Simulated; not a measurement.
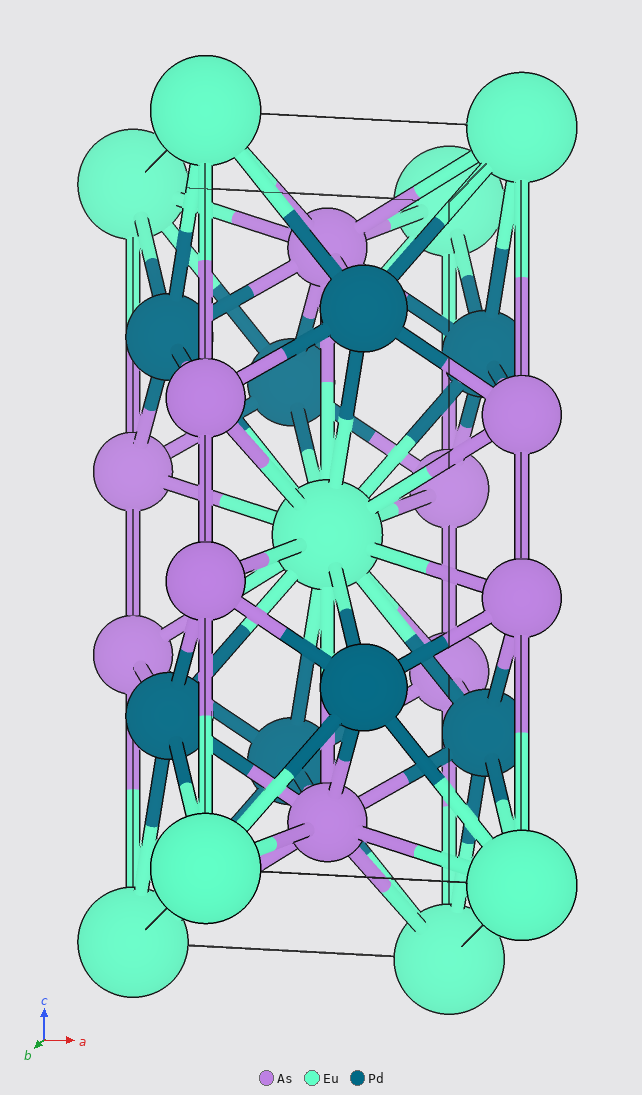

We look at a ball-and-stick model of the crystal from a general direction. The wireframe shows the conventional unit cell.

Sticks mark As–As up to 2.76 Å, As–Eu up to 4.11 Å, As–Pd up to 3.16 Å, Eu–Pd up to 3.75 Å (cut-off distances).

Question: What is the chemical formula?

Answer: EuAs2Pd2. The cell holds 2 Eu, 4 As, 4 Pd, counting shared atoms by their share.

Question: What lattice type does the structure have?

Answer: Body-centred tetragonal.

Question: What is the Hermann-Mauguin symbol of the space group?

Answer: I4/mmm (No. 139), with As on 4e, Eu on 2a and Pd on 4d.

Question: What structure family is shown?

Answer: ThCr₂Si₂ type.

Question: How far does the bonding extend?

Answer: The bonds build a three-dimensional framework.

It goes back to a structure listed in the Materials Project. Earlier steps of the study, as a rule a relaxation of our own, may have changed the cell and positions, so they can lie some per cent off the listed ones. It was the input of a calculation with the program.

Cost: the PBEsol single point behind this (20 atoms in its input) took 20 s (wall time) on 8 threads of Intel Xeon 6975P-C (Granite Rapids), with a peak memory of 3.7 GiB. The host was shared, and the program was a development build.
